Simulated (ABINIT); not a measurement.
**BaFeO₃: optical-spectrum calculation (part 2 of 2)**

The same run, continued: BaFeO₃ (Pm-3m, 5 atoms in the cell); Kohn-Sham DFT of a periodic cell, PBEsol, PseudoDojo NC SR PBEsol v0.4 stringent, spin-polarised (ABINIT 10.8.3); cutoff 1496.63 eV, 8×8×8 k-mesh, fermi-dirac of 0.05 eV, collinear spins. The structure derives from an entry of the Crystallography Open Database.

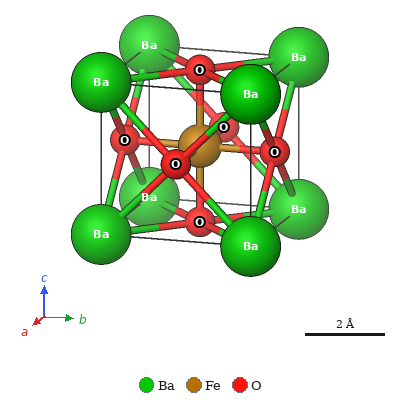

*The structure (ball-and-stick view of the cell of the calculation, seen slightly off an axis).*

Output, continued:
```
 cartesian forces (eV/Angstrom) at end:
    1     -0.00000000000000    -0.00000000000000    -0.00000000000000
    2     -0.00000000000000    -0.00000000000000    -0.00000000000000
    3     -0.00000000000000    -0.00000000000000    -0.00000000000000
    4     -0.00000000000000    -0.00000000000000    -0.00000000000000
    5     -0.00000000000000    -0.00000000000000    -0.00000000000000
 frms,max,avg= 0.0000000E+00 0.0000000E+00   0.000E+00  0.000E+00  0.000E+00 e/A
 length scales=  1.000000000000  1.000000000000  1.000000000000 bohr
              =  0.529177210544  0.529177210544  0.529177210544 angstroms
 Fermi (or HOMO) energy (hartree) =   0.24124   Average Vxc (hartree)=  -0.42795
 Magnetization (Bohr magneton)=  3.75714516E+00
 Total spin up =  2.38785726E+01   Total spin down =  2.01214274E+01
 Eigenvalues (hartree) for nkpt=  20  k points, SPIN UP:
 kpt#   1, nband= 28, wtk=  0.01563, kpt=  0.0625  0.0625  0.0625 (reduced coord)
  -3.06250   -1.81806   -1.81806   -1.81806   -0.67674   -0.40523   -0.36879   -0.36879
  -0.13239   -0.13239   -0.13000    0.09908    0.09908    0.09977    0.10847    0.10847
   0.11141    0.15583    0.15583    0.18007    0.18007    0.18221    0.20521    0.21569
   0.21569    0.42385    0.42385    0.47124
      occupation numbers for kpt#   1
   1.00000    1.00000    1.00000    1.00000    1.00000    1.00000    1.00000    1.00000
   1.00000    1.00000    1.00000    1.00000    1.00000    1.00000    1.00000    1.00000
   1.00000    1.00000    1.00000    1.00000    1.00000    1.00000    1.00000    1.00000
   1.00000    0.00000    0.00000    0.00000
 prteigrs : prtvol=0 or 1, do not print more k-points.

 Eigenvalues (hartree) for nkpt=  20  k points, SPIN DOWN:
 kpt#   1, nband= 28, wtk=  0.01563, kpt=  0.0625  0.0625  0.0625 (reduced coord)
  -2.92712   -1.68364   -1.68364   -1.68364   -0.67613   -0.39460   -0.35649   -0.35649
  -0.13129   -0.13129   -0.12893    0.10788    0.11222    0.11222    0.18580    0.18580
   0.19663    0.20891    0.21837    0.21837    0.23971    0.24010    0.24010    0.27016
   0.27016    0.42647    0.42647    0.48563
      occupation numbers for kpt#   1
   1.00000    1.00000    1.00000    1.00000    1.00000    1.00000    1.00000    1.00000
   1.00000    1.00000    1.00000    1.00000    1.00000    1.00000    1.00000    1.00000
   1.00000    1.00000    1.00000    1.00000    0.69667    0.65004    0.65004    0.00000
   0.00000    0.00000    0.00000    0.00000
 prteigrs : prtvol=0 or 1, do not print more k-points.

--- !EnergyTerms
iteration_state     : {dtset: 1, }
comment             : Components of total free energy in Hartree
kinetic             :  1.00072781139022E+02
hartree             :  6.28243761434012E+01
xc                  : -3.69452715299332E+01
Ewald energy        : -1.29261074137194E+02
psp_core            :  5.59111569395474E+00
local_psp           : -1.93679412177043E+02
non_local_psp       : -1.28272649244566E+01
internal            : -2.04224749792249E+02
'-kT*entropy'       : -6.00897590121835E-04
total_energy        : -2.04225350689839E+02
total_energy_eV     : -5.55725489884213E+03
band_energy         : -1.77818078769452E+01
...

 Cartesian components of stress tensor (hartree/bohr^3)
  sigma(1 1)=  4.23249999E-04  sigma(3 2)=  0.00000000E+00
  sigma(2 2)=  4.23249999E-04  sigma(3 1)=  0.00000000E+00
  sigma(3 3)=  4.23249999E-04  sigma(2 1)=  0.00000000E+00

-Cartesian components of stress tensor (GPa)         [Pressure= -1.2452E+01 GPa]
- sigma(1 1)=  1.24524449E+01  sigma(3 2)=  0.00000000E+00
- sigma(2 2)=  1.24524449E+01  sigma(3 1)=  0.00000000E+00
- sigma(3 3)=  1.24524449E+01  sigma(2 1)=  0.00000000E+00

================================================================================
== DATASET  2 ==================================================================

--- !DatasetInfo
iteration_state: {dtset: 2, }
dimensions: {natom: 5, nkpt: 20, mband: 38, nsppol: 2, nspinor: 1, nspden: 2, mpw: 8565, }
cutoff_energies: {ecut:  55.0, pawecutdg:  -1.0, }
electrons: {nelect:   4.40000000E+01, charge:   0.00000000E+00, occopt:   3.00000000E+00, tsmear:   1.83746611E-03, }
meta: {optdriver: 0, ionmov: 0, optcell: 0, iscf: -3, paral_kgb: 0, }
...

 mkfilename : getden/=0, take file _DEN from output of DATASET   1.

 Real(R)+Recip(G) space primitive vectors, cartesian coordinates (Bohr,Bohr^-1):
 R(1)=  7.5966990  0.0000000  0.0000000  G(1)=  0.1316361  0.0000000  0.0000000
 R(2)=  0.0000000  7.5966990  0.0000000  G(2)=  0.0000000  0.1316361  0.0000000
 R(3)=  0.0000000  0.0000000  7.5966990  G(3)=  0.0000000  0.0000000  0.1316361
 Unit cell volume ucvol=  4.3840425E+02 bohr^3
 Angles (23,13,12)=  9.00000000E+01  9.00000000E+01  9.00000000E+01 degrees

 getcut: wavevector=  0.0000  0.0000  0.0000  ngfft=  54  54  54
         ecut(hartree)=     55.000   => boxcut(ratio)=   2.12923
--------------------------------------------------------------------------------

================================================================================

--- !BeginCycle
iteration_state: {dtset: 2, }
solver: {iscf: -3, nstep: 120, nline: 4, wfoptalg: 0, }
tolerances: {tolwfr: 1.00E-12, }
...

     iter   Etot(hartree)      deltaE(h)  residm     vres2   difmagsph maxmagsph

 SPIN UP channel
 Non-SCF case, kpt    1 (  0.06250  0.06250  0.06250), residuals and eigenvalues=
  8.78E-13  5.93E-13  5.22E-13  3.61E-13  6.33E-13  9.13E-13  3.75E-13  1.31E-13
  4.11E-13  1.13E-13  7.48E-13  3.97E-13  5.92E-13  4.11E-13  5.45E-13  4.30E-13
  7.51E-13  6.48E-13  5.19E-13  2.32E-13  4.84E-13  4.50E-13  8.04E-13  1.72E-13
  5.79E-13  1.74E-13  2.23E-13  2.03E-13  8.91E-13  7.18E-13  2.87E-13  2.95E-13
  3.00E-13  4.72E-13  2.44E-12  1.27E-10  1.29E-06  7.55E-06
 -3.0625E+00 -1.8181E+00 -1.8181E+00 -1.8181E+00 -6.7674E-01 -4.0523E-01
 -3.6879E-01 -3.6879E-01 -1.3239E-01 -1.3239E-01 -1.3000E-01  9.9082E-02
  9.9082E-02  9.9767E-02  1.0847E-01  1.0847E-01  1.1141E-01  1.5583E-01
  1.5583E-01  1.8007E-01  1.8007E-01  1.8221E-01  2.0521E-01  2.1569E-01
  2.1569E-01  4.2385E-01  4.2385E-01  4.7124E-01  5.3092E-01  5.3092E-01
  5.3156E-01  6.1414E-01  7.9955E-01  7.9955E-01  8.0904E-01  8.5800E-01
  9.1579E-01  9.1580E-01
 prteigrs : prtvol=0 or 1, do not print more k-points.

 SPIN DOWN channel
 Non-SCF case, kpt    1 (  0.06250  0.06250  0.06250), residuals and eigenvalues=
  5.88E-13  4.80E-13  4.49E-13  3.54E-13  4.59E-13  6.11E-13  2.32E-13  1.75E-13
  2.89E-13  6.72E-13  4.86E-13  9.24E-13  2.36E-13  1.99E-13  2.17E-13  2.36E-13
  8.21E-13  7.68E-13  6.32E-13  5.69E-13  2.51E-13  1.58E-13  3.03E-13  7.58E-13
  7.82E-13  2.18E-13  3.49E-13  1.16E-13  1.79E-13  2.70E-13  2.69E-13  6.78E-13
  7.61E-13  7.32E-13  4.05E-12  2.91E-10  9.70E-06  7.43E-05
 -2.9271E+00 -1.6836E+00 -1.6836E+00 -1.6836E+00 -6.7613E-01 -3.9460E-01
 -3.5649E-01 -3.5649E-01 -1.3129E-01 -1.3129E-01 -1.2893E-01  1.0788E-01
  1.1222E-01  1.1222E-01  1.8580E-01  1.8580E-01  1.9663E-01  2.0891E-01
  2.1837E-01  2.1837E-01  2.3971E-01  2.4010E-01  2.4010E-01  2.7016E-01
  2.7016E-01  4.2647E-01  4.2647E-01  4.8563E-01  5.3691E-01  5.3691E-01
  5.3727E-01  6.3859E-01  8.1155E-01  8.1155E-01  8.2113E-01  8.6949E-01
  9.3315E-01  9.3337E-01
 prteigrs : prtvol=0 or 1, do not print more k-points.

--- !ResultsGS
iteration_state: {dtset: 2, }
comment   : Summary of ground state results
lattice_vectors:
- [  7.5966990,   0.0000000,   0.0000000, ]
- [  0.0000000,   7.5966990,   0.0000000, ]
- [  0.0000000,   0.0000000,   7.5966990, ]
lattice_lengths: [   7.59670,    7.59670,    7.59670, ]
lattice_angles: [ 90.000,  90.000,  90.000, ] # degrees, (23, 13, 12)
lattice_volume:   4.3840425E+02
convergence: {deltae:  0.000E+00, res2:  0.000E+00, residm:  9.990E-13, diffor:  0.000E+00, }
etotal    :  -2.04225351E+02
entropy   :   0.00000000E+00
fermie    :   2.41242056E-01
cartesian_stress_tensor: null
pressure_GPa: null
xred      :
- [  0.0000E+00,   0.0000E+00,   0.0000E+00, Ba]
- [  5.0000E-01,   5.0000E-01,   5.0000E-01, Fe]
- [  5.0000E-01,   0.0000E+00,   5.0000E-01,  O]
- [  0.0000E+00,   5.0000E-01,   5.0000E-01,  O]
- [  5.0000E-01,   5.0000E-01,   0.0000E+00,  O]
cartesian_forces: null
force_length_stats: {min: null, max: null, mean: null, }
...

 Integrated electronic and magnetization densities in atomic spheres:
 ------------------------------------------------------------------------------------------------------------
 Radius=ratsph(iatom), smearing ratsm=  0.0000. Diff(up-dn)=approximate z local magnetic moment.
    Atom    Radius    up_density   dn_density  Total(up+dn)  Diff(up-dn)
    1 Ba   2.00000     2.637582     2.627927      5.265509     0.009655
    2 Fe   2.00000     8.439198     5.353105     13.792303     3.086094
    3  O   2.00000     3.123399     2.941960      6.065358     0.181439
    4  O   2.00000     3.123399     2.941960      6.065358     0.181439
    5  O   2.00000     3.123399     2.941960      6.065358     0.181439
 ------------------------------------------------------------------------------------------------------------
  Sum:                20.446977    16.806911     37.253887     3.640066
 Total magnetization (from the atomic spheres):                3.640066
 Total magnetization (exact up - dn):                          3.757145

================================================================================

 ----iterations are completed or convergence reached----

 Mean square residual over all n,k,spin=   49.673E-14; max=  99.898E-14
 reduced coordinates (array xred) for    5 atoms
       0.000000000000      0.000000000000      0.000000000000
       0.500000000000      0.500000000000      0.500000000000
       0.500000000000      0.000000000000      0.500000000000
       0.000000000000      0.500000000000      0.500000000000
       0.500000000000      0.500000000000      0.000000000000

 cartesian coordinates (angstrom) at end:
    1      0.00000000000000     0.00000000000000     0.00000000000000
    2      2.00999999863756     2.00999999863756     2.00999999863756
    3      2.00999999863756     0.00000000000000     2.00999999863756
    4      0.00000000000000     2.00999999863756     2.00999999863756
    5      2.00999999863756     2.00999999863756     0.00000000000000
 length scales=  1.000000000000  1.000000000000  1.000000000000 bohr
              =  0.529177210544  0.529177210544  0.529177210544 angstroms
 Eigenvalues (hartree) for nkpt=  20  k points, SPIN UP:
 kpt#   1, nband= 38, wtk=  0.01563, kpt=  0.0625  0.0625  0.0625 (reduced coord)
  -3.06250   -1.81806   -1.81806   -1.81806   -0.67674   -0.40523   -0.36879   -0.36879
  -0.13239   -0.13239   -0.13000    0.09908    0.09908    0.09977    0.10847    0.10847
   0.11141    0.15583    0.15583    0.18007    0.18007    0.18221    0.20521    0.21569
   0.21569    0.42385    0.42385    0.47124    0.53092    0.53092    0.53156    0.61414
   0.79955    0.79955    0.80904    0.85800    0.91579    0.91580
      occupation numbers for kpt#   1
   1.00000    1.00000    1.00000    1.00000    1.00000    1.00000    1.00000    1.00000
   1.00000    1.00000    1.00000    1.00000    1.00000    1.00000    1.00000    1.00000
   1.00000    1.00000    1.00000    1.00000    1.00000    1.00000    1.00000    1.00000
   1.00000    0.00000    0.00000    0.00000    0.00000    0.00000    0.00000    0.00000
   0.00000    0.00000    0.00000    0.00000    0.00000    0.00000
 prteigrs : prtvol=0 or 1, do not print more k-points.

 Eigenvalues (hartree) for nkpt=  20  k points, SPIN DOWN:
 kpt#   1, nband= 38, wtk=  0.01563, kpt=  0.0625  0.0625  0.0625 (reduced coord)
  -2.92712   -1.68364   -1.68364   -1.68364   -0.67613   -0.39460   -0.35649   -0.35649
  -0.13129   -0.13129   -0.12893    0.10788    0.11222    0.11222    0.18580    0.18580
   0.19663    0.20891    0.21837    0.21837    0.23971    0.24010    0.24010    0.27016
   0.27016    0.42647    0.42647    0.48563    0.53691    0.53691    0.53727    0.63859
   0.81155    0.81155    0.82113    0.86949    0.93315    0.93337
      occupation numbers for kpt#   1
   1.00000    1.00000    1.00000    1.00000    1.00000    1.00000    1.00000    1.00000
   1.00000    1.00000    1.00000    1.00000    1.00000    1.00000    1.00000    1.00000
   1.00000    1.00000    1.00000    1.00000    0.69667    0.65004    0.65004    0.00000
   0.00000    0.00000    0.00000    0.00000    0.00000    0.00000    0.00000    0.00000
   0.00000    0.00000    0.00000    0.00000    0.00000    0.00000
 prteigrs : prtvol=0 or 1, do not print more k-points.

--- !EnergyTerms
iteration_state     : {dtset: 2, }
comment             : Components of total free energy in Hartree
kinetic             :  1.00072779522270E+02
hartree             :  6.28243761434012E+01
xc                  : -3.69452715299332E+01
Ewald energy        : -1.29261074137194E+02
psp_core            :  5.59111569395474E+00
local_psp           : -1.93679412177043E+02
non_local_psp       : -1.28272642135040E+01
internal            : -2.04224750698048E+02
'-kT*entropy'       : -6.00897589718150E-04
total_energy        : -2.04225351595638E+02
...

--- !EnergyTermsDC
iteration_state     : {dtset: 2, }
comment             : '"Double-counting" decomposition of free energy'
band_energy         : -1.77818078897406E+01
Ewald energy        : -1.29261074137194E+02
psp_core            :  5.59111569395474E+00
xc_dc               : -6.27729834592568E+01
internal            : -2.04224749792236E+02
'-kT*entropy'       : -6.00897589718150E-04
total_energy_dc     : -2.04225350689826E+02
...

================================================================================
== DATASET  3 ==================================================================

--- !DatasetInfo
iteration_state: {dtset: 3, }
dimensions: {natom: 5, nkpt: 20, mband: 34, nsppol: 2, nspinor: 1, nspden: 2, mpw: 8565, }
cutoff_energies: {ecut:  55.0, pawecutdg:  -1.0, }
electrons: {nelect:   4.40000000E+01, charge:   0.00000000E+00, occopt:   3.00000000E+00, tsmear:   1.83746611E-03, }
meta: {optdriver: 8, wfk_task: 7, }
...

 mkfilename : getwfk/=0, take file _WFK from output of DATASET   2.

--------------------------------------------------------------------------------

 Computation of velocity matrix elements (DDK)

 Parameters extracted from the Abinit header:
    ecut:     55.0
    nkpt:    512
    mband:   38
    nsppol:  2
    nspinor: 1
    useylm:  0
    inclvkb: 2
    bmin: 1, bmax: 38
    Computing diagonal and off-diagonal matrix elements
    Between band index bmin: 1, bmax: 38

== END DATASET(S) ==============================================================
================================================================================

 -outvars: echo values of variables after computation  --------
            acell      1.0000000000E+00  1.0000000000E+00  1.0000000000E+00 Bohr
           etotal1    -2.0422535069E+02
           etotal2    -2.0422535069E+02
           etotal3     0.0000000000E+00
            fcart1    -0.0000000000E+00 -0.0000000000E+00 -0.0000000000E+00
                      -0.0000000000E+00 -0.0000000000E+00 -0.0000000000E+00
                      -0.0000000000E+00 -0.0000000000E+00 -0.0000000000E+00
                      -0.0000000000E+00 -0.0000000000E+00 -0.0000000000E+00
                      -0.0000000000E+00 -0.0000000000E+00 -0.0000000000E+00
            fcart3     0.0000000000E+00  0.0000000000E+00  0.0000000000E+00
                       0.0000000000E+00  0.0000000000E+00  0.0000000000E+00
                       0.0000000000E+00  0.0000000000E+00  0.0000000000E+00
                       0.0000000000E+00  0.0000000000E+00  0.0000000000E+00
                       0.0000000000E+00  0.0000000000E+00  0.0000000000E+00
            rprim      7.5966990210E+00  0.0000000000E+00  0.0000000000E+00
                       0.0000000000E+00  7.5966990210E+00  0.0000000000E+00
                       0.0000000000E+00  0.0000000000E+00  7.5966990210E+00
           strten1     4.2324999912E-04  4.2324999912E-04  4.2324999912E-04
                       0.0000000000E+00  0.0000000000E+00  0.0000000000E+00
           strten3     0.0000000000E+00  0.0000000000E+00  0.0000000000E+00
                       0.0000000000E+00  0.0000000000E+00  0.0000000000E+00
           xangst      0.0000000000E+00  0.0000000000E+00  0.0000000000E+00
                       2.0099999986E+00  2.0099999986E+00  2.0099999986E+00
                       2.0099999986E+00  0.0000000000E+00  2.0099999986E+00
                       0.0000000000E+00  2.0099999986E+00  2.0099999986E+00
                       2.0099999986E+00  2.0099999986E+00  0.0000000000E+00
             xred      0.0000000000E+00  0.0000000000E+00  0.0000000000E+00
                       5.0000000000E-01  5.0000000000E-01  5.0000000000E-01
                       5.0000000000E-01  0.0000000000E+00  5.0000000000E-01
                       0.0000000000E+00  5.0000000000E-01  5.0000000000E-01
                       5.0000000000E-01  5.0000000000E-01  0.0000000000E+00
 Calculation completed.
```

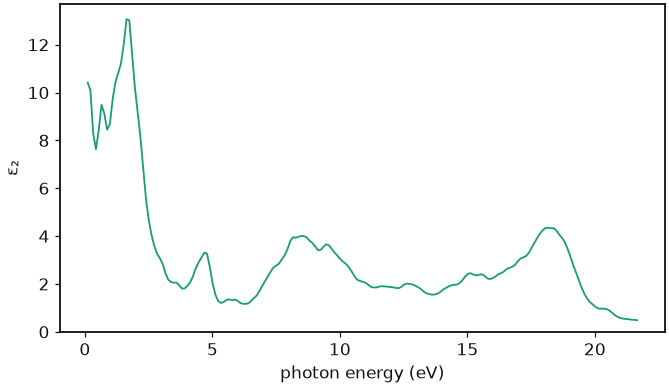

*Imaginary part of the dielectric function (first component that the program prints).*

The highest peak, 13.1, lies at 1.63 eV.

The run was set up as follows.

The input:
```
# Datasets
ndtset 3

# Pseudopotentials
pp_dirpath "./"
pseudos "Ba.upf, Fe.upf, O.upf"

# Structure
acell 3*1.0
rprim
     7.5966990210     0.0000000000     0.0000000000
     0.0000000000     7.5966990210     0.0000000000
     0.0000000000     0.0000000000     7.5966990210
ntypat 3
znucl 56 26 8
natom 5
typat 1 2 3 3 3
xred
            0.0            0.0            0.0
            1/2            1/2            1/2
            1/2            0.0            1/2
            0.0            1/2            1/2
            1/2            1/2            0.0

# Plane-wave basis
ecut 55.0

# k points
ngkpt 8 8 8
nshiftk 1
shiftk 0.5 0.5 0.5
istwfk *1

# Exchange and correlation
ixc -116133

# Bands and occupations
occopt 3
tsmear 0.05 eV

# Spin
nsppol 2
spinat
     0.0000000000     0.0000000000     0.0000000000
     0.0000000000     0.0000000000     3.0000000000
     0.0000000000     0.0000000000     0.0000000000
     0.0000000000     0.0000000000     0.0000000000
     0.0000000000     0.0000000000     0.0000000000

# SCF cycle
nstep 80

# Output
iomode 3
prteig 0
prtebands 0

# Dataset 1: ground state
nband1 28
tolvrs1 1.0e-12
prtden1 1
prtwf1 0
kptopt1 1

# Dataset 2: empty bands at fixed density
iscf2 -3
getden2 1
nband2 38
nbdbuf2 4
tolwfr2 1.0e-12
nstep2 120
prtden2 0
kptopt2 1

# Dataset 3: wave functions and velocity matrix elements in the full zone
optdriver3 8
wfk_task3 "wfk_optics_fullbz"
getwfk3 2
nband3 34
kptopt3 1
prtevk3 1
inclvkb3 2
```

File optic.abi:
```
&FILES
 ddkfile_1 = 'runo_DS3_1_EVK.nc',
 ddkfile_2 = 'runo_DS3_2_EVK.nc',
 ddkfile_3 = 'runo_DS3_3_EVK.nc',
 wfkfile = 'runo_DS3_WFK.nc'
/
&PARAMETERS
 broadening = 0.007350,
 domega = 0.002,
 maxomega = 0.8,
 scissor = 0.000000,
 tolerance = 0.002
/
&COMPUTATIONS
 num_lin_comp = 1,
 lin_comp = 11,
 num_nonlin_comp = 0
/
```

Launched with:
```bash
mpirun --bind-to none -np 4 abinit run.abi > log 2>&1
optic optic.abi > optic.log 2>&1
```

Summary:

| quantity | value |
| --- | --- |
| outcome | converged |
| space group (tolerance 0.01 Å) | Pm-3m (221) |
| electrons treated | 44 |
| free energy | −5557.2549 eV |
| Fermi energy of the self-consistent step | 6.565 eV |
| net moment of the cell | 3.76 μB |
| pressure | −12.45 GPa |
| largest force (length of the vector) | under 0.001 eV/Å |
| hardware | 4 threads of Intel Xeon (Sapphire Rapids), 64 GiB of memory available, shared host |

Further notes kept with the run: Slow version without MPI-IO support. Processors send data to master. Points of doubt noted for this run: no intraband term. The cell is under a tension of 12.5 GPa at this level, so it is not at its volume of zero pressure.
